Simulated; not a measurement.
W$_{3}$O$_{8}$ (slab)

The calculation's input:

```
crystal:
  lattice:
    - [3.8261309334, 0.0, 0.0]
    - [0.0, 3.8261309334, 0.0]
    - [0.0, 0.0, 22.6522618669]
  atoms:
    - { symbol: W, position: [0.0, 0.0, 0.3310927643] }
    - { symbol: O, position: [0.0, 0.5, 0.3310927643] }
    - { symbol: O, position: [0.5, 0.0, 0.3310927643] }
    - { symbol: O, position: [0.0, 0.0, 0.4155463822] }
    - { symbol: W, position: [0.0, 0.0, 0.5] }
    - { symbol: O, position: [0.0, 0.5, 0.5] }
    - { symbol: O, position: [0.5, 0.0, 0.5] }
    - { symbol: O, position: [0.0, 0.0, 0.5844536178] }
    - { symbol: W, position: [0.0, 0.0, 0.6689072357] }
    - { symbol: O, position: [0.0, 0.5, 0.6689072357] }
    - { symbol: O, position: [0.5, 0.0, 0.6689072357] }
basis:
  ecutwfc: 420
kpoints:
  mp_grid: { grid: [7, 7, 1] }
hamiltonian:
  xc: pbe
scf:
  occupations: { method: gaussian, width: 0.05 }
output:
  forces: true
  eigenvalues: true
  write_density: true
  write_potential: true
  elf: true
  volumetric_format: npy
relax:
  adjacent_minimum: "off"
  f_tol: 0.02
  max_steps: 60
efield:
  axis: 3
  dipole_correction: true
  ramp_width: 0.04
```

Launched as:

```sh
dft run input.yaml --threads 1 --pin off --max-ram 2560MiB --backend cpu --events-out ev --progress --plain --runs-dir out
```

The fields are those of the run's last geometry, not of the input's.

Level of theory: DFT PBE, scalar-relativistic, plane waves, PAW.

In a PAW calculation such maps are meaningful between the atoms, not at the nuclei.

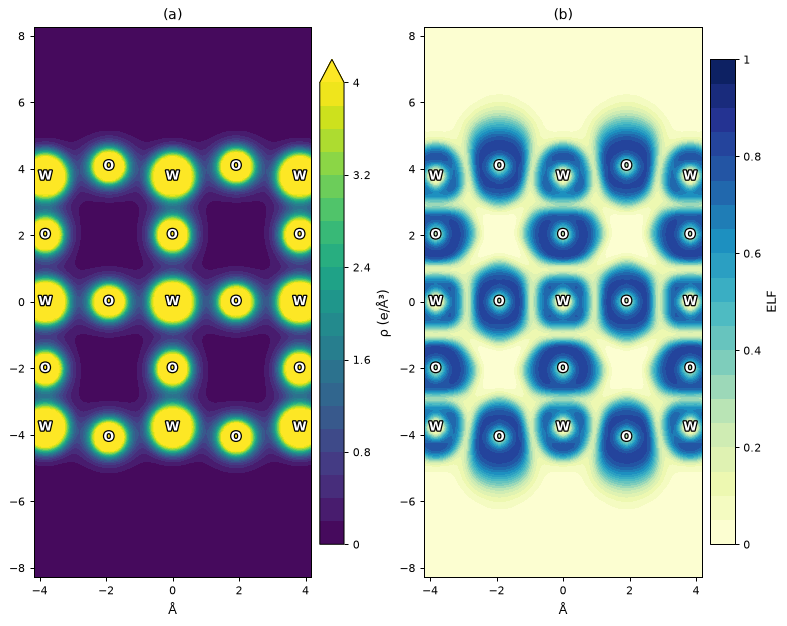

Figure 1. (a) valence pseudo-density; (b) ELF on the (100) plane of the calculation cell, a cut from vacuum to vacuum.

Q: Read the bonding off the picture.

A: Atoms in the plane: W and O. W–O (1.76 Å): ρ is about 1.6 e/Å³ halfway; the ELF peaks at about 0.75 in the valence shell of O, 0.5 Å from its nucleus, and drops to about 0.30 between the two atoms. W–O (1.91 Å): the density is about 1.1 e/Å³ at the midpoint; the ELF peaks at about 0.80 in the valence shell of O, 0.6 Å from its nucleus, and drops to about 0.20 between the two atoms. W–O (2.01 Å): the density is about 0.77 e/Å³ at the midpoint; the ELF peaks at about 0.85 in the valence shell of O, 0.6 Å from its nucleus, and drops to about 0.15 between the two atoms. The density dies away to nearly zero in the vacuum. The features right at W lie inside the PAW spheres, where the map follows smoothed inner orbitals and isn't to be read closely.

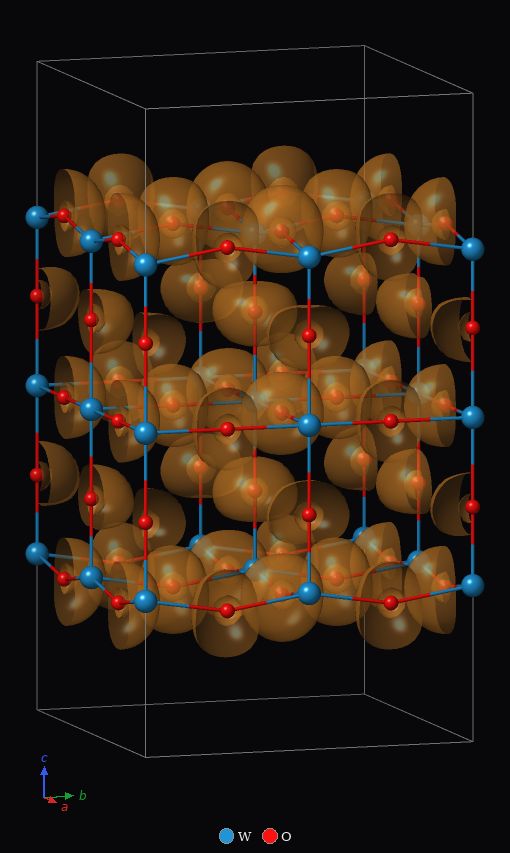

Figure 2. Isosurface of the electron localisation function at 0.65 (orange), seen slightly off an axis. Core shells and regions of very low density are left out. Sticks mark near contacts.

Q: Describe the localisation domains.

A: At this value the surface marks out eight regions wrapped around O (the valence shell of each), counted in one cell of 11 atoms. Counts are for one cell; the picture repeats the cell along the surface.

Q: Does the calculation make it a metal, or give it a gap?

A: It has no gap at the Fermi level in this calculation.

The PBE relaxation behind this (11 atoms in its input) needed 2.4 min on one thread of Intel Xeon at 2.7 GHz, with a peak memory of 0.56 GiB. The host was shared, and the program was a development build.
